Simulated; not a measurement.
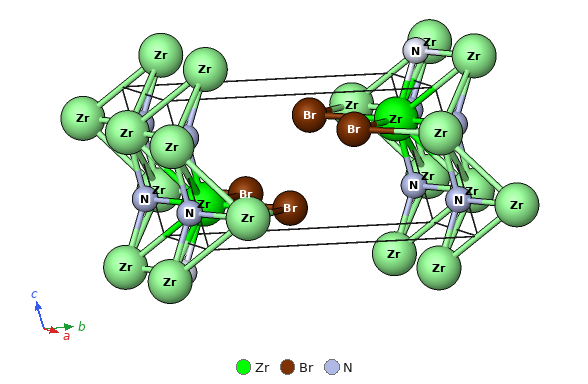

View slightly off an axis, drawn as a ball-and-stick model. Atoms at the boundary of the conventional unit cell (the box) are drawn once for each face, edge or corner they touch. Bonded atoms from the next cells complete the picture, in fainter colours.

ZrBrN, space group P2/c (No. 13), a = 3.612 Å, b = 8.698 Å, c = 5.370 Å, α = 90.00°, β = 130.20°, γ = 90.00°. Provenance: a structure based on an entry of the Crystallography Open Database. The cell was then strained or its atoms displaced on purpose. It went into a calculation with the program.

This one geometry was computed with an electronic-structure code (DFT, plane waves, PAW) at three levels of theory: HSE06, PBE and r2SCAN.

> Which level gives the highest pressure at this volume, and what does that say about its equilibrium volume?

Highest: PBE (1.9 GPa), which points to the largest equilibrium volume. Lowest, with the smallest volume: HSE06 (-0.1 GPa). Levels within 0.5 GPa of each other can't be told apart.

> How does the band gap change with the level of theory?

PBE: a gap of 1.75 eV, direct; r2SCAN: a gap of 2.15 eV, direct; HSE06: a gap of 2.80 eV, direct.

> Collect the results in a table.

| level | cutoff (eV) | k-mesh of the run's cell | gap (eV) | pressure (GPa) |
| --- | --- | --- | --- | --- |
| HSE06 | 420 | 4×4×2 | 2.80 | -0.1 |
| PBE | 420 | 8×6×4 | 1.75 | 1.9 |
| r2SCAN | 500 | 8×6×4 | 2.15 | 0.9 |

Gaps are taken on the k-mesh, the band path or extra points of each run.

Wall times with 6 atoms in the input: PBE single point, 14 s; r2SCAN single point, 26 s; HSE06 single point, 2.7 min. They ran on 4 threads of Intel Xeon at 2.5 GHz (Skylake/Cascade Lake). Launch command: `dft run input.yaml --threads 4 --pin off --max-ram 4608MiB --backend cpu --events-out ev --progress --plain --runs-dir out`. The times give a sense of scale, and aren't a controlled comparison. The hosts were shared, and the program was a development build.
